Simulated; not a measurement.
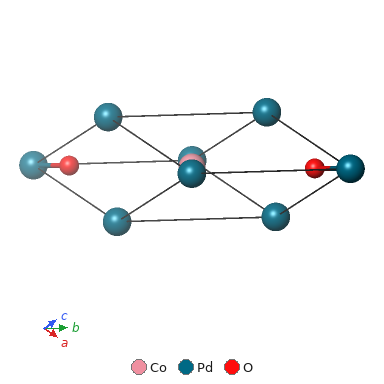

System: CoPdO₂, space group R-3m (No. 166). The picture shows the cell.

Structure:
```
CELL_PARAMETERS angstrom
1.40747 0.81260 5.87416
-1.40747 0.81260 5.87416
0.00000 -1.62520 5.87416
ATOMIC_POSITIONS crystal
Co 0.50000 0.50000 0.50000
Pd 0.00000 0.00000 0.00000
O 0.11257 0.11257 0.11257
O 0.88743 0.88743 0.88743
```

Method: all atoms of one element of a crystal moved along a line, all else fixed, by plane-wave density functional theory with PAW datasets, free energies less that of the undisturbed cell; scalar-relativistic. Level: PBEsol, no spin polarisation.

wave cutoff 420 eV; k mesh 18×18×18; occupations Gaussian; smearing width 0.15 eV; k shift (0, 0, 0) (mesh steps); start relaxed; moved element O; direction (0, −0.6487, 0.761) (Cartesian unit vector).

What does the calculation give for the energy change and force along the direction (sum over moved atoms) against displacement? The displacement takes the values −0.100, −0.050, 0.000, 0.075 Å.

The energy rises on both sides of the starting structure, which is therefore the lowest of these points. The energy change is 0.2076 eV/cell at displacement −0.100 Å and 0.1168 eV/cell at 0.075 Å; the lowest computed point is at displacement 0.000 Å (0.0000 eV/cell). The force along the direction (sum over moved atoms) falls from 4.15 eV/Å at displacement −0.100 Å to −3.11 eV/Å at 0.075 Å, and changes sign near 0.000 Å.

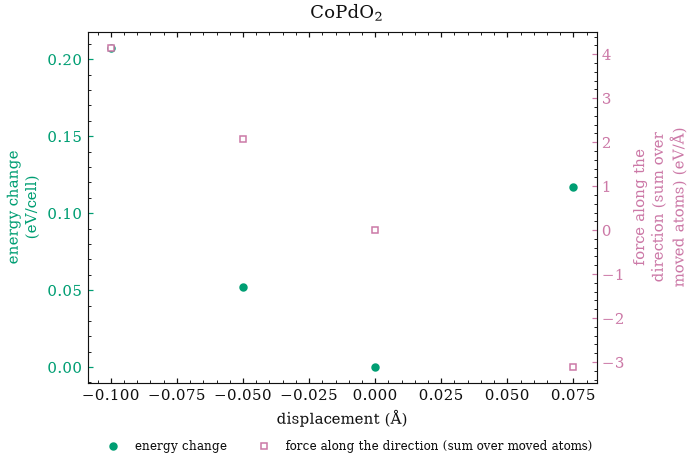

Limits of the calculation: no spin polarisation, a magnetic state may lie lower.

Run times: 4 of the runs behind this (PBEsol single point; inputs of 4 atoms) took 21 to 73 s of wall time each, on one thread of Intel Xeon 6975P-C (Granite Rapids). Launch command: `dft run input.yaml --threads 1 --pin off --max-ram 2560MiB --backend cpu --events-out ev --progress --plain --runs-dir out`. The hosts were shared, and the program was a development build.
